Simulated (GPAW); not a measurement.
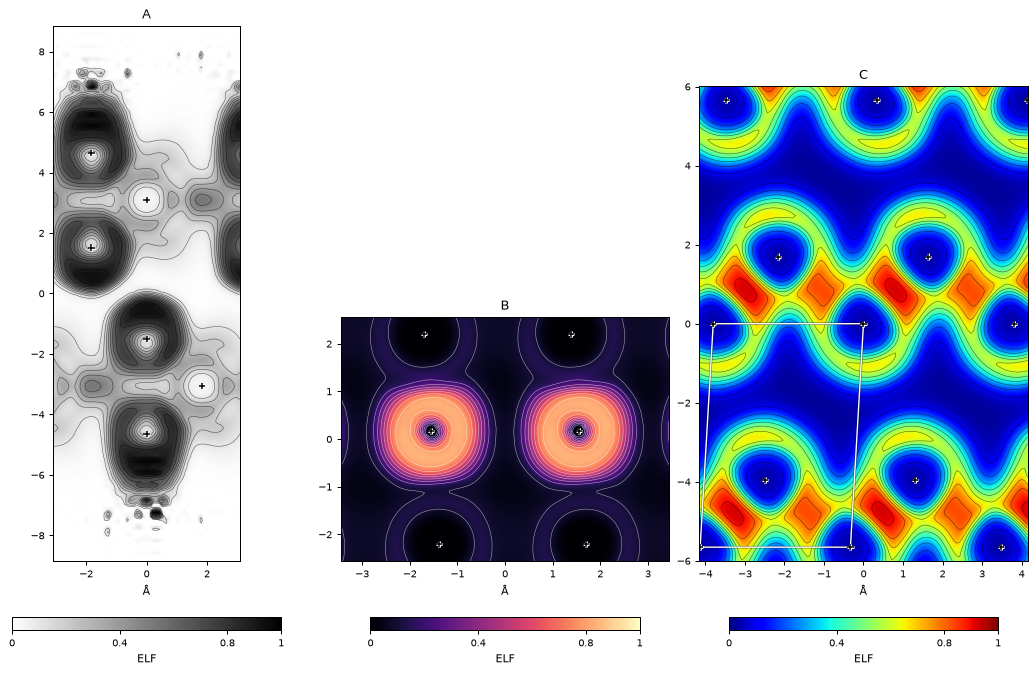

The electron localisation function of 3 systems, each on a plane through atoms (crosses mark nuclei in the plane).

These are results of Kohn-Sham DFT of a periodic cell, PBE, GPAW PAW data sets (gpaw-data 1.2.1) in GPAW 26.7.0, not measurements.

System 1: ZnO, the (11̄0) plane of the conventional cell. Space group P1; a cell that goes back to a database of computed crystals (as listed there, or changed since), not necessarily the ambient phase; computed pressure about −7 GPa in this cell.

```xyz
2
Lattice="2.1237 2.1564 -0.0743 -0.0780 2.1601 2.1803 2.1598 -0.1104 2.2127" Properties=species:S:1:pos:R:3 pbc="T T T"
Zn    2.0369    4.2341    2.1113
O     2.1116    2.1854    2.1540
```

System 2: WS₂ (slab), the (110) plane of the calculation cell, a cut from vacuum to vacuum. Not relaxed (largest force 0.7 eV/Å).

```
CELL_PARAMETERS angstrom
3.15800 0.00000 0.00000
-1.57900 2.73491 0.00000
0.00000 0.00000 24.29369
ATOMIC_POSITIONS crystal
S 0.33333 0.66667 0.30872
W 0.66667 0.33333 0.37392
S 0.33333 0.66667 0.43758
S 0.00000 0.00000 0.56242
W 0.33333 0.66667 0.62762
S 0.00000 0.00000 0.69128
```

System 3: Si, the (101) plane of the conventional cell. Space group P-1; not relaxed (largest force 1.2 eV/Å); computed pressure about −8 GPa in this cell.

```
CELL_PARAMETERS angstrom
-2.69357 2.39089 0.19778
-0.12373 -2.31683 3.01230
2.96361 2.66093 0.22037
ATOMIC_POSITIONS crystal
Si 0.34721 0.79661 0.14811
Si 0.65279 0.20339 0.85189
```

**Which map belongs to which system?**

Panel A is system 2, WS₂: the plane holds S and W. W–S (2.39 Å): the ELF peaks at about 0.80 in the valence shell of S, 0.9 Å from its nucleus, and is about 0.50 at the midpoint. Panel B is system 1, ZnO: the plane holds Zn and O. Zn–O (2.05 Å): the ELF peaks at about 0.85 in the valence shell of O, 0.6 Å from its nucleus, and is about 0.25 at the midpoint: no localised pair shows between them. Panel C is system 3, Si: the plane holds Si. Si–Si (2.36 Å): the ELF peaks at about 0.90 between the atoms; localised, covalent bonding.

Run times: 3 timed runs behind this (PBE single point; inputs of 2 to 6 atoms) needed 58 s to 3.8 min of wall time each, on one thread of various Arm Neoverse and Intel Xeon processors. The hosts were shared with other jobs, which can slow a run.
